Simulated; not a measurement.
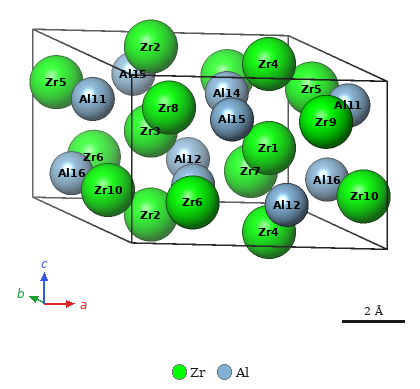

**Figure 1.** The input geometry (spheres-only view of the cell of the calculation, seen slightly off an axis; atoms are numbered from 1 in the order of the input).

Run report: Zr5Al3, single-point calculation

- system: Zr5Al3 (P6₃/mcm, 16 atoms in the cell)
- method: DFT, PBE, plane waves, PAW, Ueff = 20 eV on Zr d

The structure derives from a Materials Project entry. The run did not end well. Figures and captions count atoms from 1; the log counts them from 0 in places.

### Input
```yaml
crystal:
  lattice:
    - [8.3453119158, 0.0, 0.0]
    - [-4.1726559579, 7.2272521216, 0.0]
    - [0.0, 0.0, 5.541836]
  atoms:
    - { symbol: Zr, position: [0.6666666667, 0.3333333333, 0.5] }
    - { symbol: Zr, position: [0.3333333333, 0.6666666667, 0.0] }
    - { symbol: Zr, position: [0.3333333333, 0.6666666667, 0.5] }
    - { symbol: Zr, position: [0.6666666667, 0.3333333333, 0.0] }
    - { symbol: Zr, position: [0.0, 0.761138, 0.75] }
    - { symbol: Zr, position: [0.238862, 0.0, 0.25] }
    - { symbol: Zr, position: [0.761138, 0.761138, 0.25] }
    - { symbol: Zr, position: [0.238862, 0.238862, 0.75] }
    - { symbol: Zr, position: [0.761138, 0.0, 0.75] }
    - { symbol: Zr, position: [0.0, 0.238862, 0.25] }
    - { symbol: Al, position: [0.0, 0.393052, 0.75] }
    - { symbol: Al, position: [0.606948, 0.0, 0.25] }
    - { symbol: Al, position: [0.393052, 0.393052, 0.25] }
    - { symbol: Al, position: [0.606948, 0.606948, 0.75] }
    - { symbol: Al, position: [0.393052, 0.0, 0.75] }
    - { symbol: Al, position: [0.0, 0.606948, 0.25] }
kpoints:
  mp_grid: { grid: [5, 5, 6] }
scf:
  occupations: { method: fermi_dirac, width: 0.05 }
  max_iter: 100
hamiltonian:
  xc: pbe
  pseudopotentials: { kind: paw }
  hubbard: { sites: [{ species: Zr, l: d, u_eff: 20.0 }] }
output:
  forces: true
  stress: true
  populations: true
  efg:
    quadrupole_moments_barn: { Zr: -0.176, Al: 0.1466 }
    contact_densities: true
```

Command:
```bash
dft run input.yaml --threads 1 --pin off --max-ram 2560MiB --backend cpu --events-out ev --progress --plain --runs-dir out
```

### Output
```
Zr: projections on atomic orbitals take those of the free atom [Ar 3d10] 4s2 4p6 4d2 5s2, of charge +0.00 (hamiltonian.pseudopotentials.projection_atoms); the dataset's partial waves leave at most 4.4e-6 of an orbital's norm unspanned inside its sphere
Al: projections on atomic orbitals take those of the free atom [Ne] 3s2 3p1, of charge +0.00 (hamiltonian.pseudopotentials.projection_atoms); the dataset's partial waves leave at most 3.3e-8 of an orbital's norm unspanned inside its sphere
Zr: output.efg is read without spin–orbit coupling, which moves field gradients at and beside such atoms by some per cent and up to a factor of two; PAW files take it under magnetization.noncollinear and magnetization.spin_orbit
Engine: dft, x86_64-unknown-linux-gnu
Pseudopotentials: kind: paw
Pseudopotential: Zr, paw, valence charge 12, recommended cutoff 420 eV (normal), Zr.paw
Pseudopotential: Al, paw, valence charge 3, recommended cutoff 420 eV (normal), Al.paw
Functional definition: PBE
  parameter kappa = 0.804
  parameter beta = 0.06672455060314922
  exchange = pbe_x(kappa = kappa, mu = beta*pi^2/3)
  correlation = pbe_c(beta = beta)
Crystal: 16 atoms, lattice volume = 334.248 Å³
Basis set: ecut = 420 eV, 6559 PW (Γ), exchange–correlation on 120×120×80 points (8 copies of the dense FFT grid, shifted against one another)
Bands: 85, of which v1, the nominal top of the filled ones, is band 69 counted from 1 (68 counted from 0)
Symmetry: 24 space group operations
Space group: P63/mcm (ITA 193), of the structure as read, at distance tolerance 6.9e-5 Å
k-points: 20 of 150
Non-local potential: Zr, projectors of the file, l = 0: 3, l = 1: 2, l = 2: 2, l = 3: 2
Non-local potential: Al, projectors of the file, l = 0: 2, l = 1: 2, l = 2: 1
PAW form: soft (Blöchl's): semilocal exchange-correlation on the pseudo side does not see the compensation charge
PAW one-centre angular grid: Zr, 590 points (default); XC on 64 Gauss nodes
PAW one-centre angular grid: Al, 110 points (default); XC on 64 Gauss nodes
Initial density: superposition of atomic densities (chi_scale 0.1, normalization cell, long waves of neutral atoms under a Hubbard term (reshape's long-wave potential 0.01 eV rms, cloud 2.96 Å wide))
Initial wavefunctions: pseudopotential atomic-orbital guess
Functional: x = pbe(κ = 0.804, μ = 0.2195149727645171), c = pbe(β = 0.06672455060314922)
SCF iter   1: F=—  HF=-44899.688022 eV  |F-HF|=—  |Δ(HF+E_count)|=         —  Δρ=8.97e-2  dr2=7.14e1  ethr=3.10e-3  ⟨swp⟩=10.4  Hψ=8704  notcnv=0  defer=3
preconditioner: auto → Kerker (q_TF=auto, 2.354 Å⁻¹)  [metal: Δε(μ)=0.004 eV  Ē_g=5.960 eV  σ=0.050 eV  W_gap=0.02  n_scr=70 (ndim 8)  ℏωp=15.5 eV  f_vac=0.000  D(μ)=10.62/eV (n_scr^D=70)]
SCF iter   2: F=—  HF=-44886.888259 eV  |F-HF|=—  |Δ(HF+E_count)|=    1.28e1  Δρ=5.84e-2  dr2=3.23e1  ethr=3.10e-3  ⟨swp⟩=4.0  Hψ=4803  notcnv=0  defer=40
SCF iter   3: F=—  HF=-44887.467439 eV  |F-HF|=—  |Δ(HF+E_count)|=   5.79e-1  Δρ=3.71e-2  dr2=1.65e1  ethr=3.10e-3  ⟨swp⟩=6.2  Hψ=6587  notcnv=0  defer=44
SCF iter   4: F=—  HF=-44897.324541 eV  |F-HF|=—  |Δ(HF+E_count)|=    9.86e0  Δρ=3.16e-2  dr2=8.85e0  ethr=3.10e-3  ⟨swp⟩=6.9  Hψ=5109  notcnv=0  defer=48
SCF iter   5: F=—  HF=-44911.507738 eV  |F-HF|=—  |Δ(HF+E_count)|=    1.42e1  Δρ=3.54e-2  dr2=4.54e0  ethr=3.10e-3  ⟨swp⟩=7.6  Hψ=5191  notcnv=0  defer=84
SCF iter   6: F=—  HF=-44930.032838 eV  |F-HF|=—  |Δ(HF+E_count)|=    1.85e1  Δρ=4.51e-2  dr2=1.06e1  ethr=3.10e-3  ⟨swp⟩=6.2  Hψ=4288  notcnv=0  defer=102
SCF iter   7: F=—  HF=-44924.521570 eV  |F-HF|=—  |Δ(HF+E_count)|=    5.51e0  Δρ=2.59e-2  dr2=2.48e0  ethr=3.10e-3  ⟨swp⟩=5.8  Hψ=4303  notcnv=0  defer=93
SCF iter   8: F=—  HF=-44933.276787 eV  |F-HF|=—  |Δ(HF+E_count)|=    8.76e0  Δρ=2.01e-2  dr2=1.74e0  ethr=1.80e-3  ⟨swp⟩=6.8  Hψ=4732  notcnv=0  defer=71
SCF iter   9: F=—  HF=-44939.827105 eV  |F-HF|=—  |Δ(HF+E_count)|=    6.55e0  Δρ=1.60e-2  dr2=1.94e0  ethr=1.26e-3  ⟨swp⟩=6.5  Hψ=4603  notcnv=0  defer=76
SCF iter  10: F=—  HF=-44940.085806 eV  |F-HF|=—  |Δ(HF+E_count)|=   2.59e-1  Δρ=1.34e-2  dr2=9.96e-1  ethr=1.26e-3  ⟨swp⟩=5.8  Hψ=4427  notcnv=0  defer=92
SCF iter  11: F=—  HF=-44941.453048 eV  |F-HF|=—  |Δ(HF+E_count)|=    1.37e0  Δρ=2.00e-3  dr2=1.11e-2  ethr=7.22e-4  ⟨swp⟩=5.5  Hψ=4154  notcnv=0  defer=92
SCF iter  12: F=—  HF=-44941.502298 eV  |F-HF|=—  |Δ(HF+E_count)|=   4.92e-2  Δρ=5.56e-4  dr2=1.15e-3  ethr=8.04e-6  ⟨swp⟩=4.0  Hψ=3843  notcnv=0  defer=91
SCF iter  13: F=—  HF=-44941.505985 eV  |F-HF|=—  |Δ(HF+E_count)|=   3.69e-3  Δρ=5.41e-4  dr2=9.36e-4  ethr=8.31e-7  ⟨swp⟩=3.3  Hψ=2933  notcnv=0  defer=89
SCF iter  14: F=—  HF=-44941.516011 eV  |F-HF|=—  |Δ(HF+E_count)|=   1.00e-2  Δρ=3.95e-4  dr2=4.49e-4  ethr=6.78e-7  ⟨swp⟩=3.5  Hψ=3662  notcnv=0  defer=89
SCF iter  15: F=—  HF=-44941.520636 eV  |F-HF|=—  |Δ(HF+E_count)|=   4.63e-3  Δρ=4.42e-4  dr2=5.58e-4  ethr=3.25e-7  ⟨swp⟩=3.2  Hψ=3555  notcnv=0  defer=89
SCF iter  16: F=—  HF=-44941.537484 eV  |F-HF|=—  |Δ(HF+E_count)|=   1.68e-2  Δρ=4.16e-4  dr2=4.74e-4  ethr=3.25e-7  ⟨swp⟩=4.5  Hψ=4310  notcnv=0  defer=89
SCF iter  17: F=—  HF=-44941.533334 eV  |F-HF|=—  |Δ(HF+E_count)|=   4.15e-3  Δρ=3.96e-4  dr2=4.18e-4  ethr=3.25e-7  ⟨swp⟩=3.2  Hψ=3616  notcnv=0  defer=89
SCF iter  18: F=—  HF=-44941.529081 eV  |F-HF|=—  |Δ(HF+E_count)|=   4.25e-3  Δρ=3.88e-4  dr2=4.18e-4  ethr=3.03e-7  ⟨swp⟩=3.0  Hψ=3484  notcnv=0  defer=89
SCF iter  19: F=—  HF=-44941.524011 eV  |F-HF|=—  |Δ(HF+E_count)|=   5.07e-3  Δρ=3.97e-4  dr2=4.25e-4  ethr=3.03e-7  ⟨swp⟩=3.3  Hψ=3647  notcnv=0  defer=89
SCF iter  20: F=—  HF=-44941.514156 eV  |F-HF|=—  |Δ(HF+E_count)|=   9.86e-3  Δρ=3.94e-4  dr2=4.28e-4  ethr=3.03e-7  ⟨swp⟩=4.0  Hψ=4123  notcnv=0  defer=89
SCF iter  21: F=—  HF=-44941.488189 eV  |F-HF|=—  |Δ(HF+E_count)|=   2.60e-2  Δρ=4.05e-4  dr2=4.51e-4  ethr=3.03e-7  ⟨swp⟩=5.2  Hψ=5306  notcnv=0  defer=89
SCF iter  22: F=—  HF=-44941.490948 eV  |F-HF|=—  |Δ(HF+E_count)|=   2.76e-3  Δρ=4.03e-4  dr2=4.44e-4  ethr=3.03e-7  ⟨swp⟩=3.0  Hψ=2686  notcnv=0  defer=89
SCF iter  23: F=—  HF=-44941.483306 eV  |F-HF|=—  |Δ(HF+E_count)|=   7.64e-3  Δρ=3.74e-4  dr2=3.38e-4  ethr=3.03e-7  ⟨swp⟩=4.0  Hψ=3916  notcnv=0  defer=89
SCF iter  24: F=—  HF=-44941.474236 eV  |F-HF|=—  |Δ(HF+E_count)|=   9.07e-3  Δρ=3.80e-4  dr2=3.16e-4  ethr=2.45e-7  ⟨swp⟩=4.0  Hψ=4159  notcnv=0  defer=89
SCF iter  25: F=—  HF=-44941.450642 eV  |F-HF|=—  |Δ(HF+E_count)|=   2.36e-2  Δρ=4.58e-4  dr2=4.42e-4  ethr=2.29e-7  ⟨swp⟩=5.4  Hψ=5534  notcnv=0  defer=89
SCF iter  26: F=—  HF=-44941.412844 eV  |F-HF|=—  |Δ(HF+E_count)|=   3.78e-2  Δρ=8.39e-4  dr2=1.52e-3  ethr=2.29e-7  ⟨swp⟩=5.7  Hψ=5868  notcnv=0  defer=91  recentre
SCF iter  27: F=—  HF=-44941.484550 eV  |F-HF|=—  |Δ(HF+E_count)|=   7.17e-2  Δρ=3.86e-4  dr2=3.98e-4  ethr=2.29e-7  ⟨swp⟩=6.0  Hψ=6574  notcnv=0  defer=90
SCF iter  28: F=—  HF=-44941.465839 eV  |F-HF|=—  |Δ(HF+E_count)|=   1.87e-2  Δρ=5.07e-4  dr2=5.94e-4  ethr=2.29e-7  ⟨swp⟩=4.8  Hψ=4512  notcnv=0  defer=90
SCF iter  29: F=—  HF=-44941.467679 eV  |F-HF|=—  |Δ(HF+E_count)|=   1.84e-3  Δρ=9.00e-4  dr2=1.72e-3  ethr=2.29e-7  ⟨swp⟩=4.3  Hψ=4190  notcnv=0  defer=90  recentre
SCF iter  30: F=—  HF=-44941.461797 eV  |F-HF|=—  |Δ(HF+E_count)|=   5.88e-3  Δρ=9.91e-4  dr2=2.14e-3  ethr=2.29e-7  ⟨swp⟩=3.4  Hψ=3647  notcnv=0  defer=90
SCF iter  31: F=—  HF=-44941.487226 eV  |F-HF|=—  |Δ(HF+E_count)|=   2.54e-2  Δρ=6.23e-4  dr2=8.66e-4  ethr=2.29e-7  ⟨swp⟩=4.6  Hψ=4422  notcnv=0  defer=90
SCF iter  32: F=—  HF=-44941.488751 eV  |F-HF|=—  |Δ(HF+E_count)|=   1.53e-3  Δρ=1.50e-3  dr2=4.96e-3  ethr=2.29e-7  ⟨swp⟩=5.8  Hψ=6210  notcnv=0  defer=90  recentre
SCF iter  33: F=—  HF=-44941.508122 eV  |F-HF|=—  |Δ(HF+E_count)|=   1.94e-2  Δρ=1.23e-3  dr2=3.32e-3  ethr=2.29e-7  ⟨swp⟩=19.2  Hψ=12336  notcnv=0
```

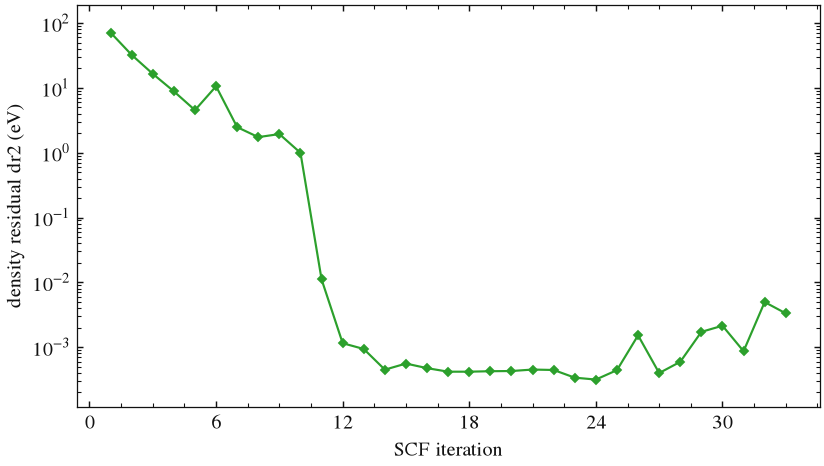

**Figure 2.** Convergence of the self-consistent field: density residual dr2 against the SCF iteration. The run ended after 33 iterations.

```
Mixer restart at iter 33: flushing history
iteration 33: the SCF's residuals had fallen too slowly under its mixing. It goes on by minimising its free energy, and can end on another state than longer mixing would; under `scf.algorithm: density_mixing` no SCF does so, but by `scf.convergence.dm_fallback`
```

### Outcome

| quantity | value |
| --- | --- |
| outcome | stopped at the time limit |
| space group (tolerance 0.01 Å) | P6₃/mcm (193) |
| hardware | 1 thread of an x86-64 CPU, shared host |
| wall time | 2 min |
| peak memory | 1.6 GiB |

### What went wrong

A setting was made wrong on purpose: an enormous or negative U (`hamiltonian.hubbard`). Such a U drives the occupations to unphysical values. The run was cut off by its time limit, so the output is incomplete. Warnings of the run: the field gradients leave out spin–orbit coupling.

Hardware: one thread of Intel Xeon 6975P-C (Granite Rapids). The machine was shared, and the program was a development build.
